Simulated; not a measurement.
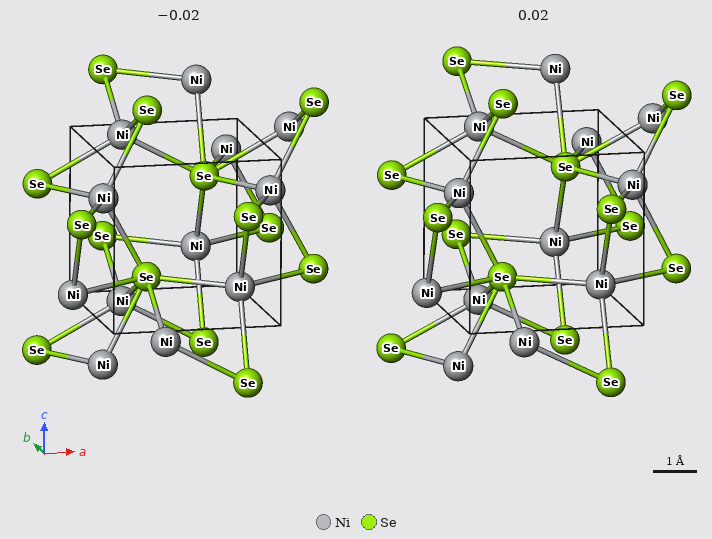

A crystal of Ni$_{3}$Se$_{2}$ (set up in R32), under equal strain along all axes (cell held, atoms relaxed), with energies (extrapolated to zero smearing) counted from the relaxed crystal, which is the row at zero. The picture shows the first and the last member. A ball-and-stick model of the cell of the calculation, seen slightly off an axis.

Computed with an electronic-structure code: DFT PBEsol, scalar-relativistic, plane waves, PAW. Settings: plane-wave cutoff 420 eV; k-point mesh 12 × 12 × 12; occupations gaussian; smearing width 0.1 eV; no spin polarisation; atoms relaxed in a fixed cell; force threshold 0.008 eV/Å.

```
strain  energy (meV/atom)  a (Å)
 −0.02              22.27  4.086
 −0.01                  ?      ?
   0.0               0.00  4.170
  0.01               4.91  4.211
  0.02              18.85  4.253
```

> Estimate the missing row from the others, and compare with the calculation.

A parabola through three neighbouring rows (−0.02, 0.0, 0.01) gives, with Lagrange weights, (0.3333)(22.27) + (1.0000)(0.00) + (−0.3333)(4.91) = 5.79 meV/atom. The calculation gives 5.34 meV/atom (a = 4.128 Å). The estimate is 0.45 meV/atom too high. From the first member to the last: Ni–Ni 2.479 → 2.605 Å, Ni–Se 2.286 → 2.389 Å, Ni–Se 2.342 → 2.382 Å.

The whole series:

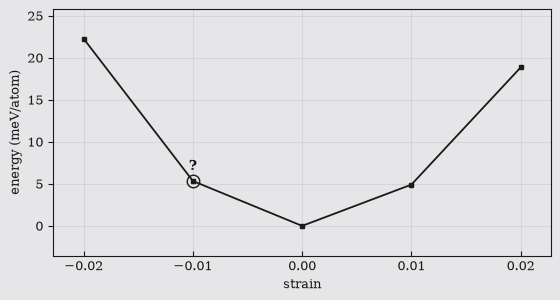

Whether another phase lies lower wasn't checked.

Limits of the set-up: an element that often carries a moment was run without spin polarisation.

Wall times with 5 atoms in the input, where recorded: PBEsol single point, 59 s; PBEsol relaxation (4 runs), 3.5 to 3.8 min each. They ran on one thread of Arm Neoverse V2. Launch command: `dft run input.yaml --threads 1 --pin off --max-ram 2560MiB --backend cpu --events-out ev --progress --plain --runs-dir out`. This isn't a like-for-like benchmark. The hosts were shared, so the times are rough. The program was a development build.
